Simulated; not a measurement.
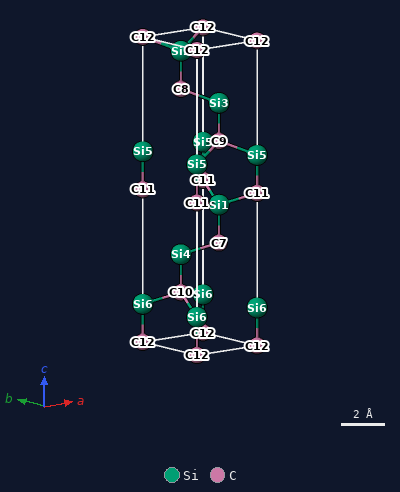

Fig. 1: The structure of run 1 (ball-and-stick view of the cell of the calculation, seen at an oblique angle; atoms are numbered from 1 in the order of the input). Near neighbours in the crystal (not all of them lie inside the picture): Si has 4 C at 1.90 Å; C has 4 Si at 1.90 Å.

**Two runs on SiC**

System: SiC (P6₃mc, 12 atoms in the cell).
Method of run 1: Kohn-Sham DFT of a periodic cell, PBEsol, built-in PAW, no spin polarisation.

The structure derives from an entry of the Crystallography Open Database. Text and figures count atoms from 1; the logs count them from 0 in places.

### Input file, run 1
```yaml
crystal:
  lattice:
    - [3.095, 0.0, 0.0]
    - [-1.5475, 2.6803486247, 0.0]
    - [0.0, 0.0, 15.17]
  atoms:
    - { symbol: Si, position: [0.6666666667, 0.3333333333, 0.4583] }
    - { symbol: Si, position: [0.3333333333, 0.6666666667, 0.9583] }
    - { symbol: Si, position: [0.6666666667, 0.3333333333, 0.7917] }
    - { symbol: Si, position: [0.3333333333, 0.6666666667, 0.2917] }
    - { symbol: Si, position: [0.0, 0.0, 0.625] }
    - { symbol: Si, position: [0.0, 0.0, 0.125] }
    - { symbol: C, position: [0.6666666667, 0.3333333333, 0.3333] }
    - { symbol: C, position: [0.3333333333, 0.6666666667, 0.8333] }
    - { symbol: C, position: [0.6666666667, 0.3333333333, 0.6667] }
    - { symbol: C, position: [0.3333333333, 0.6666666667, 0.1667] }
    - { symbol: C, position: [0.0, 0.0, 0.5] }
    - { symbol: C, position: [0.0, 0.0, 0.0] }
hamiltonian:
  xc: pbesol
  pseudopotentials: { kind: paw }
kpoints:
  mp_grid: { grid: [10, 10, 2] }
scf:
  occupations: { method: fermi_dirac, width: 0.05 }
output:
  forces: true
  stress: true
relax:
  f_tol: 0.01
  max_steps: 40
  cell: { stress_tol: 0.05 }
```

Launched with:
```bash
dft run input.yaml --threads 4 --pin off --max-ram 11264MiB --backend cpu --events-out ev --progress --plain --runs-dir out
```

Hardware: 4 threads of Intel Xeon @ 2.70GHz, 189 GiB of memory available, shared host.

### Output, shortened to warnings, some set-up lines, iterations and results (run 1)
```
Basis set: ecut = 420 eV, 2451 PW (Γ), exchange–correlation on 48×48×216 points (8 copies of the dense FFT grid, shifted against one another)
Symmetry: 12 space group operations
k-points: 28 of 200
Initial density: superposition of atomic densities (neutral atoms: chi_scale 0, normalization atom), corrected by the library's trained network
[...]
SCF iter   1: F=—  HF=-5212.264904 eV  |F-HF|=—  |Δ(HF+E_count)|=         —  Δρ=8.63e-3  dr2=1.15e-1  ethr=1.77e-3  ⟨swp⟩=6.6  Hψ=5253  notcnv=0  defer=19
SCF iter   2: F=—  HF=-5212.232517 eV  |F-HF|=—  |Δ(HF+E_count)|=   3.24e-2  Δρ=1.52e-3  dr2=2.81e-3  ethr=2.39e-4  ⟨swp⟩=2.6  Hψ=1961  notcnv=0  defer=164
SCF iter   3: F=—  HF=-5212.232093 eV  |F-HF|=—  |Δ(HF+E_count)|=   4.24e-4  Δρ=5.24e-4  dr2=2.47e-4  ethr=5.86e-6  ⟨swp⟩=2.3  Hψ=1530  notcnv=0  defer=164
SCF iter   4: F=—  HF=-5212.232114 eV  |F-HF|=—  |Δ(HF+E_count)|=   2.06e-5  Δρ=9.88e-5  dr2=3.16e-5  ethr=5.14e-7  ⟨swp⟩=2.9  Hψ=1584  notcnv=0  defer=164
SCF iter   5: F=—  HF=-5212.231980 eV  |F-HF|=—  |Δ(HF+E_count)|=   1.34e-4  Δρ=3.73e-5  dr2=9.71e-7  ethr=6.58e-8  ⟨swp⟩=2.1  Hψ=1283  notcnv=0  defer=164
[... 48 lines ...]
SCF iter   6: F=-5212.251256 eV  HF=-5212.251256 eV  |F-HF|=0.00e0  |Δ(HF+E_count)|=    0.00e0  Δρ=1.96e-8  dr2=2.00e-13  ethr=1.00e-12  ⟨swp⟩=1.0  Hψ=1008  notcnv=0
SCF iter   7: F=-5212.251256 eV  HF=-5212.251256 eV  |F-HF|=0.00e0  |Δ(HF+E_count)|=    0.00e0  Δρ=1.17e-8  dr2=7.54e-14  ethr=1.00e-12  ⟨swp⟩=1.0  Hψ=1008  notcnv=0
SCF iter   8: F=-5212.251256 eV  HF=-5212.251256 eV  |F-HF|=0.00e0  |Δ(HF+E_count)|=    0.00e0  Δρ=7.44e-9  dr2=2.69e-14  ethr=1.00e-12  ⟨swp⟩=1.4  Hψ=2156  notcnv=0
SCF 7 converged in 8 iterations: F = -5212.251256 eV  dr2 = 2.69e-14
relax step   7: F+E_penalty+E_count = -5212.25125595 eV  Δ(F+E_penalty+E_count) = -4.277e-6 eV  max|allowed force component| = 1.878e-4 eV/Å  Δτ_max = 0.0000 Å  P = +0.000 …
basis re-selected at this cell: Δ(F+E_penalty+E_count) = -4.277e-6 eV, ΔP = -0.000 GPa vs the last step (what re-selecting the basis moved, of the pressure what is left beyond the Pulay correction that the steps carried, after the strain that the cell walked since its last selection, with what the …
SCF converged after 8 iterations
Free energy (F): -5212.251256 eV
Harris-Foulkes:  -5212.251256 eV  (|F-HF|=0.00e0)
Internal energy: -5212.251256 eV  (E = F + TS)
E sigma→0 (E₀):  -5212.251256 eV
Fermi energy:    10.433956 eV
--- Per-component energies (eV) ---
  E_band       = 168.874569
  E_kinetic    = 811.830997
  E_local      = -623.913284  (includes V_loc(G=0)·N_el)
  E_nonlocal   = 311.915929
  E_hartree    = 189.947367
  E_xc         = -627.822030
  E_vxc        = -655.022826  (∫ρ·V_xc dr)
  E_paw        = -3566.045884  (= ΣΔE_a)
  E_vpaw       = -55.831058  (= ΣTr[D̂ρ^β])
  E_aug_tail   = 0.000077  (compensation charges beyond the density's cutoff)
  E_ewald      = -1708.480395
  E_core_change = 0.315967  (= ΣΔE_core)
  E_smearing   = -0.000000  (= −TS)
  E_closure    = -0.000000  (closes the sum)
  Σ components = -5212.251256   (vs F -5212.251256, Δ=0.00e0)
--- Forces (eV/Å), atoms counted from 1 ---
  atom   1  Si     0.00000000     0.00000000     0.00005697
  atom   2  Si    -0.00000000    -0.00000000     0.00005697
  atom   3  Si    -0.00000000    -0.00000000     0.00008777
  atom   4  Si    -0.00000000     0.00000000     0.00008777
  atom   5  Si     0.00000000    -0.00000000    -0.00007468
  atom   6  Si     0.00000000     0.00000000    -0.00007468
  atom   7  C      0.00000000    -0.00000000    -0.00011388
  atom   8  C      0.00000000     0.00000000    -0.00011388
  atom   9  C      0.00000000     0.00000000     0.00018793
  atom  10  C      0.00000000    -0.00000000     0.00018793
  atom  11  C      0.00000000    -0.00000000    -0.00014326
  atom  12  C      0.00000000     0.00000000    -0.00014326
  max |Σ_I F_I| component: 1.70e-6 eV/Å
--- Stress (GPa, compression-positive) ---
        0.000154      -0.000000      -0.000000
        0.000000       0.000154       0.000000
       -0.000000       0.000000      -0.000117
  P = ⅓ Tr σ = 0.0001 GPa (0.001 kbar)
--- Relaxed structure (5 steps of the walk, 5 accepted, 2 SCFs on fresh bases) ---
[...]
```

Run 2 used a changed input.

### The two runs side by side

| quantity | run 1 | run 2 |
| --- | --- | --- |
| outcome | converged | converged |
| free energy per atom (eV) | −434.3543 | −434.5985 |
| pressure (GPa) | 0.00 | 0.00 |
| volume per atom (Å³) | 10.33 | 10.16 |
| largest force (eV/Å) | 0.000 | 0.000 |
| SCF iterations | 44 | 50 |
| irreducible k-points | 28 | 28 |
| wall time (shared host) | 23 s | 24 s |

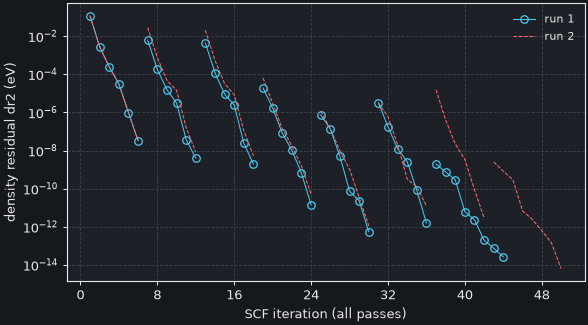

Fig. 2: Convergence of the two runs: density residual dr2 against the SCF iteration. A break in a curve parts two SCF passes. Run 1 takes 44 iterations in all, and run 2 takes 50.

What was changed in the input?

The change (lines with − go, lines with + come):
```diff
+  dispersion: d3bj
```

The total energies belong to different models, so their difference says nothing on which is more stable or more accurate. The volume per atom goes from 10.33 to 10.16 Å³. The SCF takes 50 iterations over all geometry steps against 44.

### Output, shortened to warnings, some set-up lines, iterations and results (run 2)
```
Basis set: ecut = 420 eV, 2451 PW (Γ), exchange–correlation on 48×48×216 points (8 copies of the dense FFT grid, shifted against one another)
Symmetry: 12 space group operations
k-points: 28 of 200
Initial density: superposition of atomic densities (neutral atoms: chi_scale 0, normalization atom), corrected by the library's trained network
[...]
SCF iter   1: F=—  HF=-5215.128086 eV  |F-HF|=—  |Δ(HF+E_count)|=         —  Δρ=8.63e-3  dr2=1.15e-1  ethr=1.77e-3  ⟨swp⟩=6.6  Hψ=5253  notcnv=0  defer=19
SCF iter   2: F=—  HF=-5215.095700 eV  |F-HF|=—  |Δ(HF+E_count)|=   3.24e-2  Δρ=1.52e-3  dr2=2.81e-3  ethr=2.39e-4  ⟨swp⟩=2.6  Hψ=1961  notcnv=0  defer=164
SCF iter   3: F=—  HF=-5215.095276 eV  |F-HF|=—  |Δ(HF+E_count)|=   4.24e-4  Δρ=5.24e-4  dr2=2.47e-4  ethr=5.86e-6  ⟨swp⟩=2.3  Hψ=1530  notcnv=0  defer=164
SCF iter   4: F=—  HF=-5215.095296 eV  |F-HF|=—  |Δ(HF+E_count)|=   2.06e-5  Δρ=9.88e-5  dr2=3.16e-5  ethr=5.14e-7  ⟨swp⟩=2.9  Hψ=1584  notcnv=0  defer=164
SCF iter   5: F=—  HF=-5215.095163 eV  |F-HF|=—  |Δ(HF+E_count)|=   1.34e-4  Δρ=3.73e-5  dr2=9.71e-7  ethr=6.58e-8  ⟨swp⟩=2.1  Hψ=1283  notcnv=0  defer=164
[... 56 lines ...]
SCF iter   6: F=-5215.182525 eV  HF=-5215.182525 eV  |F-HF|=0.00e0  |Δ(HF+E_count)|=  9.09e-13  Δρ=3.56e-8  dr2=6.37e-13  ethr=1.00e-12  ⟨swp⟩=1.0  Hψ=1008  notcnv=0
SCF iter   7: F=-5215.182525 eV  HF=-5215.182525 eV  |F-HF|=1.82e-12  |Δ(HF+E_count)|=  9.09e-13  Δρ=1.78e-8  dr2=1.48e-13  ethr=1.00e-12  ⟨swp⟩=1.0  Hψ=1008  notcnv=0
SCF iter   8: F=-5215.182525 eV  HF=-5215.182525 eV  |F-HF|=2.73e-12  |Δ(HF+E_count)|=  1.82e-12  Δρ=2.86e-9  dr2=6.65e-15  ethr=1.00e-12  ⟨swp⟩=1.1  Hψ=2133  notcnv=0
SCF 8 converged in 8 iterations: F = -5215.182525 eV  dr2 = 6.65e-15
relax step   8: F+E_penalty+E_count = -5215.18252538 eV  Δ(F+E_penalty+E_count) = +8.892e-5 eV  max|allowed force component| = 6.727e-5 eV/Å  Δτ_max = 0.0000 Å  P = -0.001 …
basis re-selected at this cell: Δ(F+E_penalty+E_count) = +8.892e-5 eV, ΔP = -0.001 GPa vs the last step (what re-selecting the basis moved, of the pressure what is left beyond the Pulay correction that the steps carried, after the strain that the cell walked since its last selection, with what the …
SCF converged after 8 iterations
Free energy (F): -5215.182525 eV
Harris-Foulkes:  -5215.182525 eV  (|F-HF|=2.73e-12)
Internal energy: -5215.182525 eV  (E = F + TS)
E sigma→0 (E₀):  -5215.182525 eV
Fermi energy:    10.651911 eV
--- Per-component energies (eV) ---
  E_band       = 177.168969
  E_kinetic    = 817.500090
  E_local      = -617.727196  (includes V_loc(G=0)·N_el)
  E_nonlocal   = 313.300702
  E_hartree    = 188.963987
  E_xc         = -629.733089
  E_vxc        = -657.468548  (∫ρ·V_xc dr)
  E_paw        = -3566.547822  (= ΣΔE_a)
  E_vpaw       = -56.364141  (= ΣTr[D̂ρ^β])
  E_aug_tail   = 0.000088  (compensation charges beyond the density's cutoff)
  E_ewald      = -1718.298184
  E_disp       = -2.957069  (pairwise vdW)
  E_core_change = 0.315967  (= ΣΔE_core)
  E_smearing   = -0.000000  (= −TS)
  E_closure    = 0.000000  (closes the sum)
  Σ components = -5215.182525   (vs F -5215.182525, Δ=0.00e0)
--- Forces (eV/Å), atoms counted from 1 ---
  atom   1  Si    -0.00000000     0.00000000    -0.00001938
  atom   2  Si     0.00000000    -0.00000000    -0.00001938
  atom   3  Si     0.00000000    -0.00000000    -0.00004870
  atom   4  Si     0.00000000     0.00000000    -0.00004870
  atom   5  Si     0.00000000    -0.00000000    -0.00004966
  atom   6  Si     0.00000000     0.00000000    -0.00004966
  atom   7  C     -0.00000000    -0.00000000    -0.00001021
  atom   8  C      0.00000000     0.00000000    -0.00001021
  atom   9  C      0.00000000     0.00000000     0.00006734
  atom  10  C      0.00000000    -0.00000000     0.00006734
  atom  11  C     -0.00000000    -0.00000000     0.00006106
  atom  12  C      0.00000000     0.00000000     0.00006106
  max |Σ_I F_I| component: 9.18e-7 eV/Å
--- Stress (GPa, compression-positive) ---
       -0.001453      -0.000000      -0.000000
        0.000000      -0.001453      -0.000000
       -0.000000      -0.000000      -0.001346
  P = ⅓ Tr σ = -0.0014 GPa (-0.014 kbar)
--- Relaxed structure (6 steps of the walk, 6 accepted, 2 SCFs on fresh bases) ---
[...]
```
